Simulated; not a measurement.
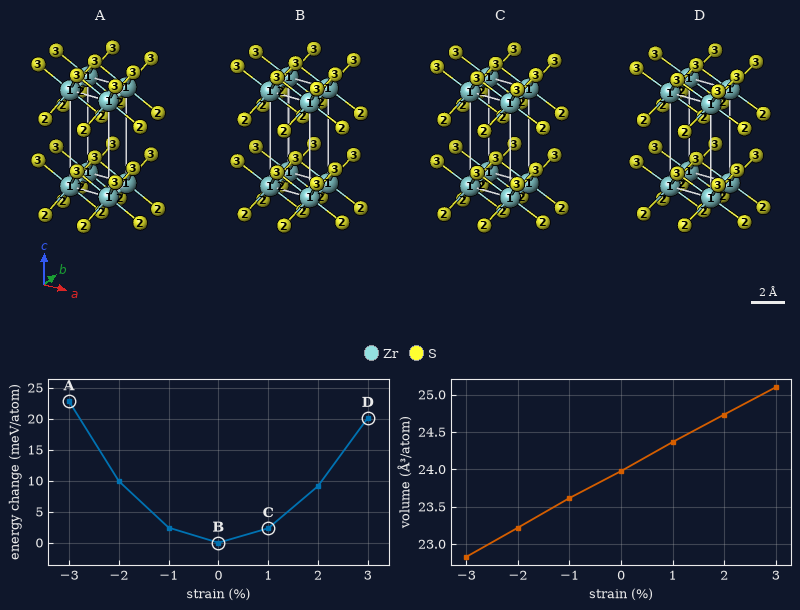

Members of a series of calculations on solid ZrS2 (set up in P-3m1), marked on the first curve. The picture is a ball-and-stick view of the cell of the calculation, seen slightly off an axis.

Computed with an electronic-structure code, DFT r2SCAN, scalar-relativistic, plane waves, PAW. Set-up: plane-wave cutoff 500 eV; k-point mesh 12 × 12 × 6; occupations gaussian; smearing width 0.02 eV; no spin polarisation.

Q: Which kind of strain is it, and how does the structure respond?

A: Biaxial strain in the a–b plane, c and atoms relaxed. A (strain −3.0 %): energy change 22.8 meV/atom, volume 22.83 Å³ per atom. B (strain 0.0 %): energy change 0.0 meV/atom, volume 23.98 Å³ per atom. C (strain 1.0 %): energy change 2.3 meV/atom, volume 24.36 Å³ per atom. D (strain 3.0 %): energy change 20.1 meV/atom, volume 25.10 Å³ per atom. The rest compares A with D. Cell: a = b 3.580 → 3.802 Å (+6.2 %), c 6.169 → 6.016 Å (−2.5 %). Volume +9.9 %. Near-neighbour distances before and after: S–Zr 2.546 → 2.595 Å.

Limits of the set-up: without a dispersion correction the spacing of layers or molecules that only dispersion holds together is unreliable.

Wall time of the runs with 3 atoms in the input, where recorded: r2SCAN single point, 6.3 s; r2SCAN cell relaxation (6 runs), 28 to 44 s each. They ran on one thread of Intel Xeon 6975P-C (Granite Rapids). Each time covers all that its run computed. The hosts were shared with other jobs. The program was a development build.
